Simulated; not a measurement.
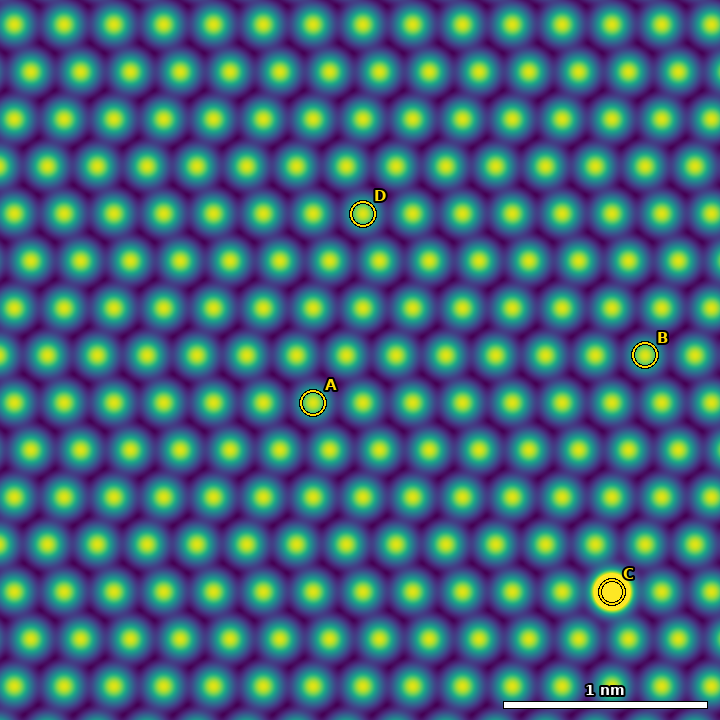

HAADF-like image of Al (P6_3/mmc, No. 194) along [100]. Simulation: incoherent imaging, intensity Z^1.8 per atom, probe width 1.23 Å, thin sample. The display is stretched by a gamma of 0.65; percentages refer to the linear signal.

The sample is 1 repeat (2.9 Å) thick. One point defect was put into the perfect crystal, without relaxing the atoms around it. Brightness is counted from the darkest point of the image. Host structure: coordinates from a relaxation with DFT PBE, scalar-relativistic, plane waves, PAW.

### Which ringed column holds the defect, and does it scatter more or less than its equals?

C; it scatters more. The column holds 1 atom (Al) through the sample, and one Al atom is replaced by Ga, so its peak rises to about 495 % of that of its equals.

Time and hardware: the PBE cell relaxation behind this (4 atoms in its input) took 35 s (wall time) on one thread (processor not recorded). The program was a development build.
